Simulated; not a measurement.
**Run report: LaIrP, geometry relaxation (part 1 of 2)**

System: LaIrP (6 atoms in the cell).
Method: DFT PBE, scalar-relativistic, plane waves, PAW, no spin polarisation.

The structure derives from a Materials Project entry. Figures and captions count atoms from 1; the log counts them from 0 in places.

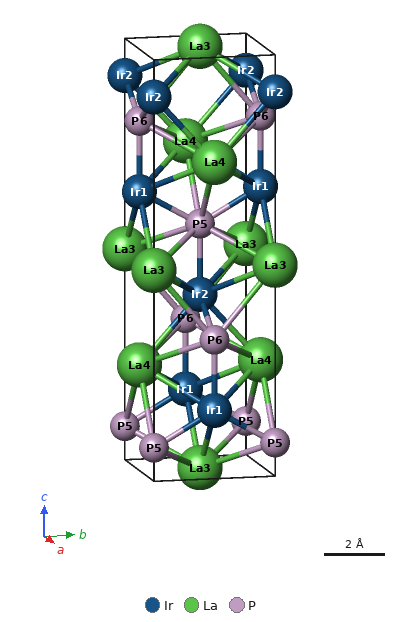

**Figure 1.** The starting structure (ball-and-stick view of the cell 2 times as large as that of the calculation, set on its symmetry axes, seen slightly off an axis; atoms are numbered from 1 in the order of the input). An atom can appear more than once, as a periodic image.

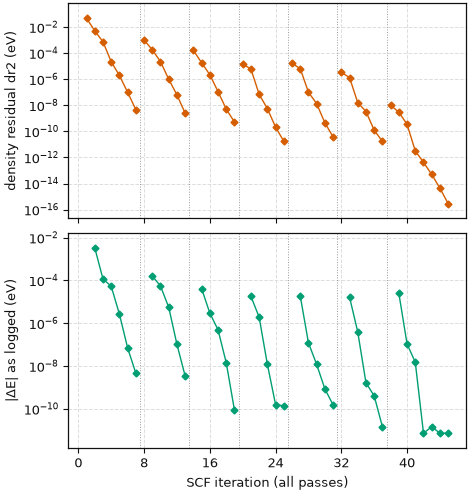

**Figure 2.** Convergence of the self-consistent field: density residual dr2 and size of the energy change against the SCF iteration. The dotted lines part the SCF passes of the relaxation: geometry steps, rejected trials and re-solves on a re-selected basis. The 7 passes take 6 to 8 iterations each, 45 in all.

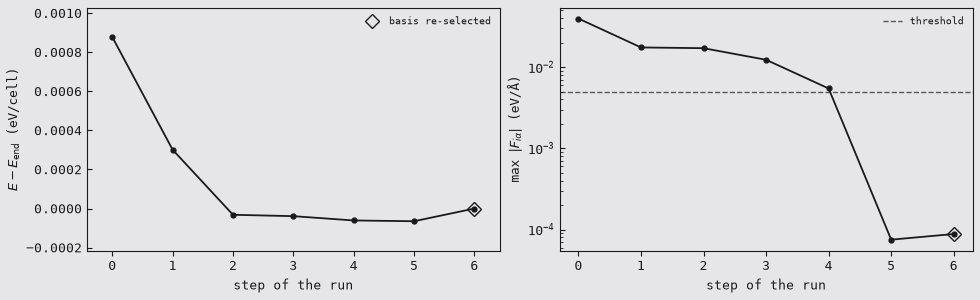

**Figure 3.** Progress of the relaxation, step by step (the first geometry is step 0 here and step 1 in the log). Over 5 geometry steps the energy falls by 0.9 meV per cell of the calculation. The largest force component goes from 0.04 to under 0.0001 eV/Å. The pressure goes from −0.40 to 0.00 GPa. The largest moves relative to the cell, 0.004 Å, are those of Ir1 and Ir2. By element the largest moves are Ir 0.004 Å, P 0.003 Å, La 0.001 Å. Cell: a = b 4.175 → 4.166 Å (−0.2 %), c 14.352 → 14.364 Å (+0.1 %). Volume −0.3 %. Among the contacts that change: Ir1–La4 3.215 → 3.207 Å, La3–P5 3.162 → 3.156 Å, Ir1–P6 2.406 → 2.401 Å. The space group stays I4_1md (No. 109). A last SCF at the same geometry on a re-selected plane-wave basis shifts the energy by +0.1 meV per cell of the calculation. (Atoms are counted from 1 in the order of the input.)

These pictures come from the run below.

**Input**
```yaml
crystal:
  lattice:
    - [-2.08749639, 2.08749639, 7.17579726]
    - [2.08749639, -2.08749639, 7.17579726]
    - [2.08749639, 2.08749639, -7.17579726]
  atoms:
    - { symbol: Ir, position: [0.66209093, 0.16209093, 0.5] }
    - { symbol: Ir, position: [0.91209093, 0.91209093, 0.0] }
    - { symbol: La, position: [0.50078591, 0.50078591, 0.0] }
    - { symbol: La, position: [0.25078591, 0.75078591, 0.5] }
    - { symbol: P, position: [0.07970514, 0.07970514, 0.0] }
    - { symbol: P, position: [0.82970514, 0.32970514, 0.5] }
basis:
  ecutwfc: 420
kpoints:
  mp_grid: { grid: [10, 10, 10] }
hamiltonian:
  xc: pbe
scf:
  occupations: { method: gaussian, width: 0.05 }
output:
  forces: true
  stress: true
  eigenvalues: true
relax:
  adjacent_minimum: "off"
  f_tol: 0.005
  max_steps: 80
  cell: { stress_tol: 0.05 }
```

Launched with:
```bash
dft run input.yaml --threads 8 --pin off --max-ram 14336MiB --backend cpu --events-out ev --progress --plain --runs-dir out
```

**Output**
```
basis.fft_grid_basis auto: the FFT boxes are laid along the combinations [[1, 0, 1], [0, 1, 1], [0, 0, 1]] of the cell's own vectors, 4.175, 4.175 and 7.759 Å long. The dense box has 30×30×54 points. Along the cell's own vectors, as sized, it would have 54×54×54, 3.24 times as many. Of the 8 symmetry operations that the crystal satisfies within crystal.symmetry.tolerance (time reversal apart; of a slab, those that keep its plane) the dense box along the cell's own vectors carries 8, and the one as laid loses 6 of those. basis.fft_grid_basis: typed keeps the cell's own vectors: state it where this run's energies or levels are differenced outside the engine with another run's, or held beside a run that keeps those vectors.
Engine: dft, aarch64-unknown-linux-gnu
Pseudopotentials: kind: paw
Pseudopotential: Ir, paw, valence charge 17, recommended cutoff 420 eV (normal), Ir.paw
Pseudopotential: La, paw, valence charge 11, recommended cutoff 420 eV (normal), La.paw
Pseudopotential: P, paw, valence charge 5, recommended cutoff 420 eV (normal), P.paw
Functional definition: PBE
  parameter kappa = 0.804
  parameter beta = 0.06672455060314922
  exchange = pbe_x(kappa = kappa, mu = beta*pi^2/3)
  correlation = pbe_c(beta = beta)
Crystal: 6 atoms, lattice volume = 125.078 Å³
Basis set: ecut = 420 eV, 2427 PW (Γ), FFT grids on a1+a3, a2+a3, a3, exchange–correlation on 60×60×108 points (8 copies of the dense FFT grid, shifted against one another)
Bands: 40, of which v1, the nominal top of the filled ones, is band 33 counted from 1 (32 counted from 0)
Symmetry: 8 space group operations
Space group: I41md (ITA 109), of the structure as read, at distance tolerance 5.0e-5 Å
k-points: 102 of 1000 (time reversal used)
Non-local potential: Ir, projectors of the file, l = 0: 3, l = 1: 2, l = 2: 2, l = 3: 1
Non-local potential: La, projectors of the file, l = 0: 3, l = 1: 2, l = 2: 2, l = 3: 3
Non-local potential: P, projectors of the file, l = 0: 2, l = 1: 2, l = 2: 2
PAW form: soft (Blöchl's): semilocal exchange-correlation on the pseudo side does not see the compensation charge
PAW one-centre angular grid: Ir, 590 points (default); XC on 64 Gauss nodes
PAW one-centre angular grid: La, 590 points (default); XC on 64 Gauss nodes
PAW one-centre angular grid: P, 110 points (default); XC on 64 Gauss nodes
Initial density: superposition of atomic densities (neutral atoms: chi_scale 0, normalization atom), corrected by the library's trained network
Initial wavefunctions: pseudopotential atomic-orbital guess
Functional: x = pbe(κ = 0.804, μ = 0.2195149727645171), c = pbe(β = 0.06672455060314922)
SCF iter   1: F=—  HF=-37889.308054 eV  |F-HF|=—  |Δ(HF+E_count)|=         —  Δρ=5.60e-3  dr2=4.85e-2  ethr=1.77e-3  ⟨swp⟩=8.1  Hψ=18605  notcnv=0
preconditioner: auto → Kerker (q_TF=auto, 2.453 Å⁻¹)  [metal: Δε(μ)=0.009 eV  Ē_g=8.718 eV  σ=0.050 eV  W_gap=0.10  n_scr=32 (ndim 8)  ℏωp=22.5 eV  f_vac=0.000  D(μ)=3.05/eV (n_scr^D=20)]
SCF iter   2: F=—  HF=-37889.304662 eV  |F-HF|=—  |Δ(HF+E_count)|=   3.39e-3  Δρ=2.44e-3  dr2=5.18e-3  ethr=7.35e-5  ⟨swp⟩=2.5  Hψ=8559  notcnv=0  defer=190
SCF iter   3: F=—  HF=-37889.304780 eV  |F-HF|=—  |Δ(HF+E_count)|=   1.18e-4  Δρ=8.86e-4  dr2=7.56e-4  ethr=7.85e-6  ⟨swp⟩=2.9  Hψ=5880  notcnv=0  defer=190
SCF iter   4: F=—  HF=-37889.304834 eV  |F-HF|=—  |Δ(HF+E_count)|=   5.38e-5  Δρ=1.29e-4  dr2=2.23e-5  ethr=1.15e-6  ⟨swp⟩=2.6  Hψ=6473  notcnv=0  defer=190
SCF iter   5: F=—  HF=-37889.304831 eV  |F-HF|=—  |Δ(HF+E_count)|=   2.69e-6  Δρ=3.03e-5  dr2=1.95e-6  ethr=3.38e-8  ⟨swp⟩=2.3  Hψ=7071  notcnv=0  defer=191
SCF iter   6: F=—  HF=-37889.304831 eV  |F-HF|=—  |Δ(HF+E_count)|=   7.05e-8  Δρ=7.54e-6  dr2=1.01e-7  ethr=1.52e-10  ⟨swp⟩=17.1  Hψ=28291  notcnv=0
SCF iter   7: F=-37889.304831 eV  HF=-37889.304831 eV  |F-HF|=1.02e-10  |Δ(HF+E_count)|=   4.63e-9  Δρ=1.80e-6  dr2=4.63e-9  ethr=1.52e-10  ⟨swp⟩=5.9  Hψ=16285  notcnv=0
SCF 1 converged in 7 iterations: F = -37889.304831 eV  dr2 = 4.63e-9
  greatest PAW one-centre occupation: 1.000 electrons in one spin orbital (limit 2), on the Ir atom at site 1 (counted from 0), in its partial waves of l = 0
relax step   1: F+E_penalty+E_count = -37889.30483106 eV  Δ(F+E_penalty+E_count) = +0.000e0 eV  max|allowed force component| = 3.975e-2 eV/Å  Δτ_max = 0.0000 Å  P = -0.400 GPa  Ω = 125.078 Å³  (7 SCF iters, dr2 threshold 1.00e-7 eV, accepted)
Crystal: 6 atoms, lattice volume = 124.309 Å³
Basis set: ecut = 420 eV, 2403 PW (Γ), FFT grids on a1+a3, a2+a3, a3, exchange–correlation on 60×60×108 points (8 copies of the dense FFT grid, shifted against one another)
Initial density: handed on by an earlier stage of this run
Initial wavefunctions: those handed on with the density
iter 1 solved again at ethr=1.28e-6 eV; its pass at ethr=3.10e-3 eV (dr2=8.47e-4 eV) is discarded
SCF iter   1: F=—  HF=-37889.305630 eV  |F-HF|=—  |Δ(HF+E_count)|=         —  Δρ=7.17e-4  dr2=1.03e-3  ethr=1.28e-6  ⟨swp⟩=2.9  Hψ=26928  notcnv=0
preconditioner: auto → Kerker (q_TF=auto, 2.455 Å⁻¹)  [metal: Δε(μ)=0.010 eV  Ē_g=8.731 eV  σ=0.050 eV  W_gap=0.11  n_scr=32 (ndim 8)  ℏωp=22.6 eV  f_vac=0.000  D(μ)=2.98/eV (n_scr^D=20)]
SCF iter   2: F=—  HF=-37889.305469 eV  |F-HF|=—  |Δ(HF+E_count)|=   1.62e-4  Δρ=3.15e-4  dr2=1.84e-4  ethr=1.28e-6  ⟨swp⟩=2.0  Hψ=5072  notcnv=0
SCF iter   3: F=—  HF=-37889.305414 eV  |F-HF|=—  |Δ(HF+E_count)|=   5.49e-5  Δρ=1.02e-4  dr2=2.25e-5  ethr=2.79e-7  ⟨swp⟩=2.0  Hψ=5530  notcnv=0
SCF iter   4: F=—  HF=-37889.305408 eV  |F-HF|=—  |Δ(HF+E_count)|=   5.58e-6  Δρ=2.24e-5  dr2=1.01e-6  ethr=3.41e-8  ⟨swp⟩=2.1  Hψ=7188  notcnv=0
iter 5 did not close the SCF: its close was put off for the readings that it lacked (scf_convergence_deferred on its scf_iter line)
SCF iter   5: F=-37889.305408 eV  HF=-37889.305408 eV  |F-HF|=1.71e-8  |Δ(HF+E_count)|=   1.04e-7  Δρ=5.67e-6  dr2=6.33e-8  ethr=1.52e-9  ⟨swp⟩=2.7  Hψ=7135  notcnv=0
SCF iter   6: F=-37889.305408 eV  HF=-37889.305408 eV  |F-HF|=4.37e-11  |Δ(HF+E_count)|=   3.41e-9  Δρ=1.29e-6  dr2=2.50e-9  ethr=9.59e-11  ⟨swp⟩=8.8  Hψ=20549  notcnv=0
SCF 2 converged in 6 iterations: F = -37889.305408 eV  dr2 = 2.50e-9
relax step   2: F+E_penalty+E_count = -37889.30540811 eV  Δ(F+E_penalty+E_count) = -5.771e-4 eV  max|allowed force component| = 1.752e-2 eV/Å  Δτ_max = 0.0035 Å  P = +0.357 GPa  Ω = 124.309 Å³  energy of the carried Pulay correction = +1.293e-4 eV  (6 SCF iters, dr2 threshold 4.63e-7 eV, accepted)
Crystal: 6 atoms, lattice volume = 124.635 Å³
Basis set: ecut = 420 eV, 2419 PW (Γ), FFT grids on a1+a3, a2+a3, a3, exchange–correlation on 60×60×108 points (8 copies of the dense FFT grid, shifted against one another)
iter 1 solved again at ethr=1.79e-7 eV; its pass at ethr=3.10e-3 eV (dr2=1.18e-4 eV) is discarded
SCF iter   1: F=—  HF=-37889.305787 eV  |F-HF|=—  |Δ(HF+E_count)|=         —  Δρ=2.73e-4  dr2=1.68e-4  ethr=1.79e-7  ⟨swp⟩=2.9  Hψ=26418  notcnv=0
preconditioner: auto → Kerker (q_TF=auto, 2.454 Å⁻¹)  [metal: Δε(μ)=0.005 eV  Ē_g=8.727 eV  σ=0.050 eV  W_gap=0.06  n_scr=32 (ndim 8)  ℏωp=22.6 eV  f_vac=0.000  D(μ)=3.00/eV (n_scr^D=20)]
SCF iter   2: F=—  HF=-37889.305745 eV  |F-HF|=—  |Δ(HF+E_count)|=   4.21e-5  Δρ=9.62e-5  dr2=1.86e-5  ethr=1.79e-7  ⟨swp⟩=2.0  Hψ=5320  notcnv=0
SCF iter   3: F=—  HF=-37889.305742 eV  |F-HF|=—  |Δ(HF+E_count)|=   3.01e-6  Δρ=3.51e-5  dr2=2.23e-6  ethr=2.82e-8  ⟨swp⟩=2.0  Hψ=5453  notcnv=0
iter 4 did not close the SCF: its close was put off for the readings that it lacked (scf_convergence_deferred on its scf_iter line)
SCF iter   4: F=-37889.305741 eV  HF=-37889.305741 eV  |F-HF|=3.45e-8  |Δ(HF+E_count)|=   4.97e-7  Δρ=7.05e-6  dr2=1.13e-7  ethr=3.38e-9  ⟨swp⟩=2.0  Hψ=7411  notcnv=0
iter 5 did not close the SCF: its close was put off for the readings that it lacked (scf_convergence_deferred on its scf_iter line)
SCF iter   5: F=-37889.305741 eV  HF=-37889.305741 eV  |F-HF|=1.32e-9  |Δ(HF+E_count)|=   1.43e-8  Δρ=1.64e-6  dr2=5.15e-9  ethr=1.72e-10  ⟨swp⟩=2.0  Hψ=6305  notcnv=0
SCF iter   6: F=-37889.305741 eV  HF=-37889.305741 eV  |F-HF|=9.46e-11  |Δ(HF+E_count)|=  8.73e-11  Δρ=5.46e-7  dr2=5.21e-10  ethr=7.81e-12  ⟨swp⟩=6.0  Hψ=18469  notcnv=0
SCF 3 converged in 6 iterations: F = -37889.305741 eV  dr2 = 5.21e-10
relax step   3: F+E_penalty+E_count = -37889.30574118 eV  Δ(F+E_penalty+E_count) = -3.331e-4 eV  max|allowed force component| = 1.715e-2 eV/Å  Δτ_max = 0.0005 Å  P = +0.025 GPa  Ω = 124.635 Å³  energy of the carried Pulay correction = +7.442e-5 eV  (6 SCF iters, dr2 threshold 3.71e-7 eV, accepted)
Crystal: 6 atoms, lattice volume = 124.644 Å³
iter 1 solved again at ethr=2.05e-8 eV; its pass at ethr=3.10e-3 eV (dr2=1.35e-5 eV) is discarded
SCF iter   1: F=—  HF=-37889.305768 eV  |F-HF|=—  |Δ(HF+E_count)|=         —  Δρ=8.62e-5  dr2=1.46e-5  ethr=2.05e-8  ⟨swp⟩=2.8  Hψ=23968  notcnv=0
preconditioner: auto → Kerker (q_TF=auto, 2.454 Å⁻¹)  [metal: Δε(μ)=0.007 eV  Ē_g=8.725 eV  σ=0.050 eV  W_gap=0.08  n_scr=32 (ndim 8)  ℏωp=22.6 eV  f_vac=0.000  D(μ)=3.00/eV (n_scr^D=20)]
SCF iter   2: F=—  HF=-37889.305750 eV  |F-HF|=—  |Δ(HF+E_count)|=   1.83e-5  Δρ=5.27e-5  dr2=6.16e-6  ethr=2.05e-8  ⟨swp⟩=1.0  Hψ=4080  notcnv=0
SCF iter   3: F=—  HF=-37889.305748 eV  |F-HF|=—  |Δ(HF+E_count)|=   1.95e-6  Δρ=8.74e-6  dr2=7.07e-8  ethr=9.33e-9  ⟨swp⟩=2.0  Hψ=6419  notcnv=0
iter 4 did not close the SCF: its close was put off for the readings that it lacked (scf_convergence_deferred on its scf_iter line)
SCF iter   4: F=-37889.305748 eV  HF=-37889.305748 eV  |F-HF|=1.23e-9  |Δ(HF+E_count)|=   1.23e-8  Δρ=1.75e-6  dr2=5.68e-9  ethr=1.07e-10  ⟨swp⟩=2.2  Hψ=7418  notcnv=0
iter 5 did not close the SCF: its close was put off for the readings that it lacked (scf_convergence_deferred on its scf_iter line)
SCF iter   5: F=-37889.305748 eV  HF=-37889.305748 eV  |F-HF|=1.09e-10  |Δ(HF+E_count)|=  1.60e-10  Δρ=4.60e-7  dr2=2.15e-10  ethr=8.61e-12  ⟨swp⟩=2.0  Hψ=6500  notcnv=0
SCF iter   6: F=-37889.305748 eV  HF=-37889.305748 eV  |F-HF|=2.18e-11  |Δ(HF+E_count)|=  1.38e-10  Δρ=1.04e-7  dr2=1.76e-11  ethr=1.00e-12  ⟨swp⟩=4.6  Hψ=16796  notcnv=0
SCF 4 converged in 6 iterations: F = -37889.305748 eV  dr2 = 1.76e-11
relax step   4: F+E_penalty+E_count = -37889.30574772 eV  Δ(F+E_penalty+E_count) = -6.535e-6 eV  max|allowed force component| = 1.234e-2 eV/Å  Δτ_max = 0.0013 Å  P = +0.018 GPa  Ω = 124.644 Å³  energy of the carried Pulay correction = +7.284e-5 eV  (6 SCF iters, dr2 threshold 1.84e-8 eV, accepted)
Crystal: 6 atoms, lattice volume = 124.657 Å³
Basis set: ecut = 420 eV, 2421 PW (Γ), FFT grids on a1+a3, a2+a3, a3, exchange–correlation on 60×60×108 points (8 copies of the dense FFT grid, shifted against one another)
iter 1 solved again at ethr=2.35e-8 eV; its pass at ethr=3.10e-3 eV (dr2=1.55e-5 eV) is discarded
SCF iter   1: F=—  HF=-37889.305789 eV  |F-HF|=—  |Δ(HF+E_count)|=         —  Δρ=9.44e-5  dr2=1.68e-5  ethr=2.35e-8  ⟨swp⟩=2.8  Hψ=23693  notcnv=0
SCF iter   2: F=—  HF=-37889.305770 eV  |F-HF|=—  |Δ(HF+E_count)|=   1.93e-5  Δρ=5.55e-5  dr2=6.55e-6  ethr=2.35e-8  ⟨swp⟩=1.0  Hψ=4080  notcnv=0
SCF iter   3: F=—  HF=-37889.305770 eV  |F-HF|=—  |Δ(HF+E_count)|=   1.23e-7  Δρ=9.12e-6  dr2=1.03e-7  ethr=9.92e-9  ⟨swp⟩=2.2  Hψ=6381  notcnv=0
SCF iter   4: F=—  HF=-37889.305770 eV  |F-HF|=—  |Δ(HF+E_count)|=   1.19e-8  Δρ=2.95e-6  dr2=1.34e-8  ethr=1.56e-10  ⟨swp⟩=2.2  Hψ=7458  notcnv=0
iter 5 did not close the SCF: its close was put off for the readings that it lacked (scf_convergence_deferred on its scf_iter line)
SCF iter   5: F=-37889.305770 eV  HF=-37889.305770 eV  |F-HF|=8.00e-11  |Δ(HF+E_count)|=  8.59e-10  Δρ=5.71e-7  dr2=4.59e-10  ethr=2.03e-11  ⟨swp⟩=2.3  Hψ=6457  notcnv=0
SCF iter   6: F=-37889.305770 eV  HF=-37889.305770 eV  |F-HF|=7.28e-12  |Δ(HF+E_count)|=  1.53e-10  Δρ=1.48e-7  dr2=3.76e-11  ethr=1.00e-12  ⟨swp⟩=4.7  Hψ=18556  notcnv=0
SCF 5 converged in 6 iterations: F = -37889.305770 eV  dr2 = 3.76e-11
relax step   5: F+E_penalty+E_count = -37889.30577015 eV  Δ(F+E_penalty+E_count) = -2.243e-5 eV  max|allowed force component| = 5.469e-3 eV/Å  Δτ_max = 0.0011 Å  P = +0.001 GPa  Ω = 124.657 Å³  energy of the carried Pulay correction = +7.077e-5 eV  (6 SCF iters, dr2 threshold 9.52e-9 eV, accepted)
```

Run time: the PBE cell relaxation behind this (6 atoms in its input) took 52 s of wall time on 8 threads of Arm Neoverse V2, with a peak memory of 0.84 GiB. The host was shared with other jobs. The program was a development build.
